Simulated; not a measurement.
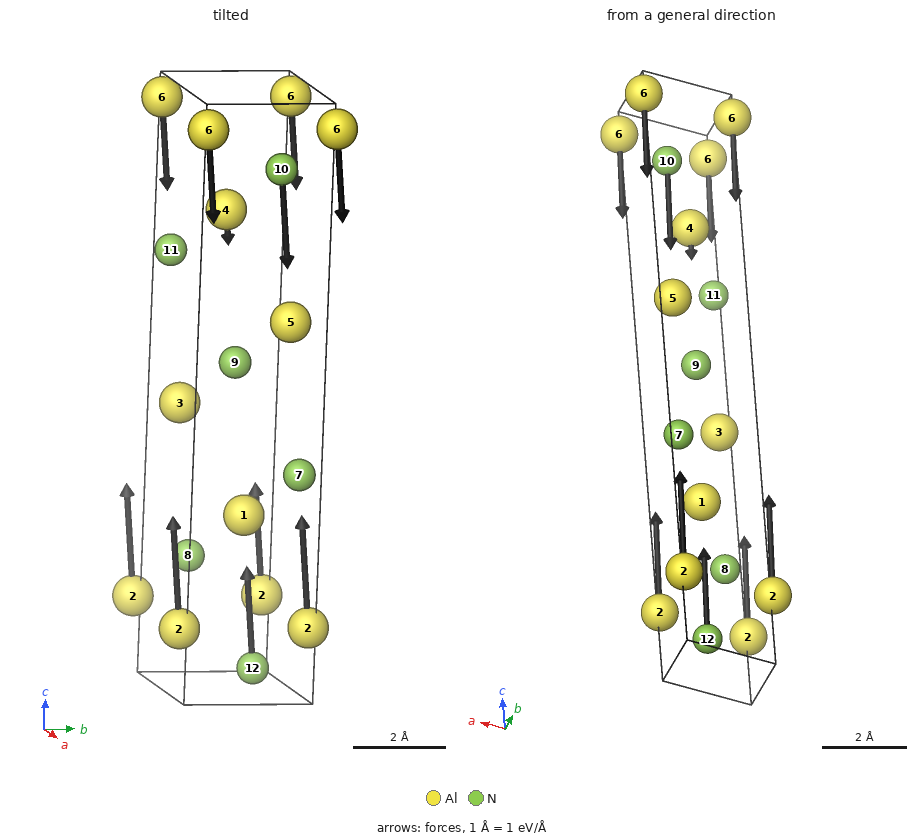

Spheres-only drawing of the structure, looking slightly off an axis and from a general direction. Thin lines show the simulation cell, with boundary atoms drawn in all their periodic places. The arrows are the computed forces on the atoms.

System: AlN. The calculation used DFT PBEsol, scalar-relativistic, plane waves, PAW, with a kinetic-energy cutoff of 420 eV, Brillouin-zone sampling on a 9×9×2 mesh, Gaussian smearing of 0.05 eV, no spin polarisation.

> Judging by the arrows, is the geometry relaxed?

No. The atoms still feel forces of up to about 2.2 eV/Å, far above a usual threshold of 0.01 to 0.03 eV/Å.

The structure was taken from a structure listed in the Materials Project. The cell was then strained or its atoms displaced on purpose. An electronic-structure calculation with the program was run on it.

Timing: the PBEsol single point behind this (12 atoms in its input) took 9 s on 2 threads of Arm Neoverse V2, with a peak memory of 0.39 GiB. The host was shared, and the program was a development build.
